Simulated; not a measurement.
**WN$_{2}$: density, localisation and related maps**

```yaml
crystal:
  lattice:
    - [2.76067, 0.00000, 0.00000]
    - [0.00000, 0.00000, -3.88918]
    - [-1.38034, 2.50793, 0.00000]
  atoms:
    - { symbol: W, position: [0.66888, 0.50000, 0.33333] }
    - { symbol: N, position: [0.98550, 0.18123, 0.00000] }
    - { symbol: N, position: [0.98550, 0.81877, 0.00000] }
```

Space group Pm; a structure from a database of computed crystals, not necessarily the ambient phase; changed on purpose from its base cell (mode 4 frozen in at -0.042 Å, normal strain along x -0.0467); not relaxed (largest force 1.6 eV/Å); computed pressure about 20 GPa in this cell.

Computed with DFT PBEsol, scalar-relativistic, plane waves, PAW.

Core electrons are frozen (PAW), and the valence fields are smoothed inside the atomic spheres.

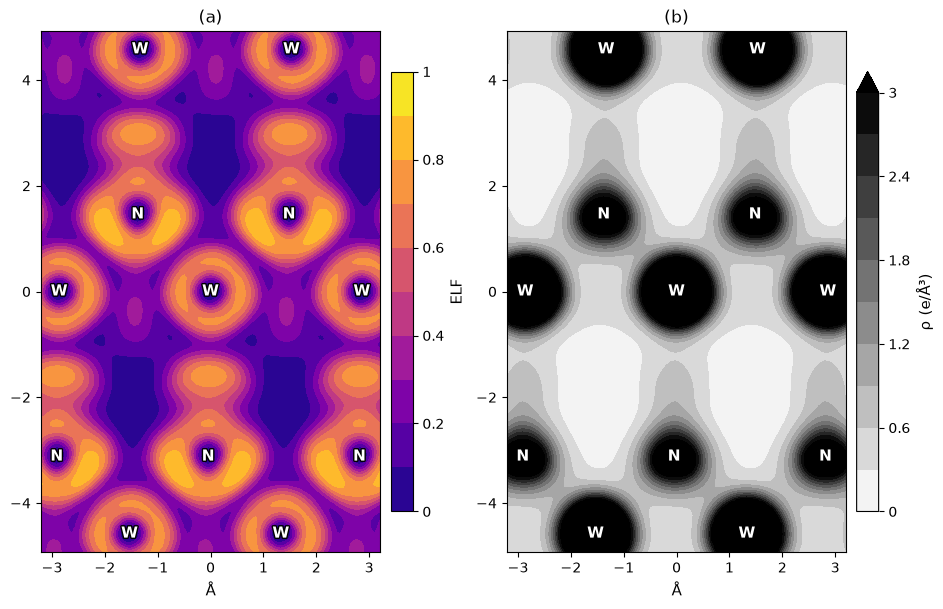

Figure 1. (a) ELF; (b) valence charge density (pseudo) on the (11̄0) plane of the conventional cell.

> What does the map show?

- The section cuts through W and N sites.
- Atoms just off the plane (N, 0.7 Å away) can leave unmarked features too.
- W–N (2.00 Å): the density is about 0.97 e/Å³ at the midpoint; the ELF peaks at about 0.85 in the valence shell of N, 0.6 Å from its nucleus, and is about 0.30 at the midpoint.
- W–N (2.08 Å): the density is about 0.81 e/Å³ at the midpoint; the ELF peaks at about 0.85 in the valence shell of N, 0.7 Å from its nucleus, and is about 0.25 at the midpoint.
- W–W (2.86 Å): ρ at the midpoint is about 0.36 e/Å³; the ELF is about 0.25 at the midpoint; no localised pair shows between them.
- Between the atoms the lowest density in this plane is 0.05 e/Å³.
- The features right at W lie inside the PAW spheres, where the map follows smoothed inner orbitals and isn't to be read closely.

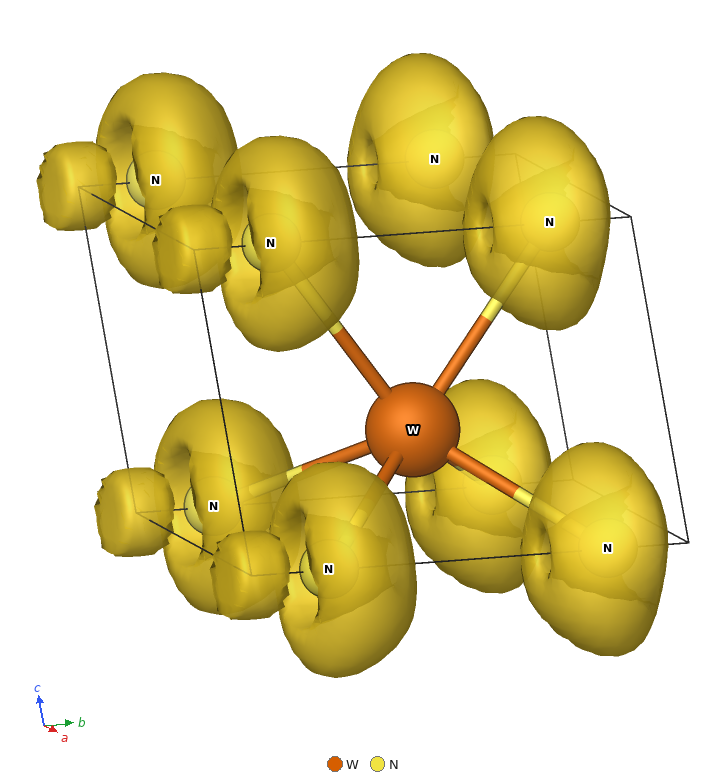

Figure 2. Isosurface of the electron localisation function at 0.7 (yellow), seen slightly off an axis. Core shells and regions of very low density are left out. Sticks mark near contacts.

> Where are the electrons localised?

The surface consists of one region between bonded N–N atoms (shared pairs) and two regions wrapped around N (the valence shell of each), counted in one cell of 3 atoms. Any copies at cell faces, edges or corners count once. Along the contacts the grid gives the following. N–N (1.41 Å): the ELF peaks at about 0.85 between the atoms; a covalent bond.

> Does the calculation give a band gap?

It is gapped, with a Kohn–Sham gap of 1.0 eV on the k-point mesh, an upper bound to the gap of this method.

Time and hardware: the PBEsol single point behind this (3 atoms in its input) took 24 s of wall time on one thread of AMD EPYC 7R43 (Zen 3), with a peak memory of 0.55 GiB. Launch command: `dft run input.yaml --threads 1 --pin off --max-ram 2048MiB --backend cpu --events-out ev --progress --plain --runs-dir out`. The host was shared, so the time is rough. The program was a development build.
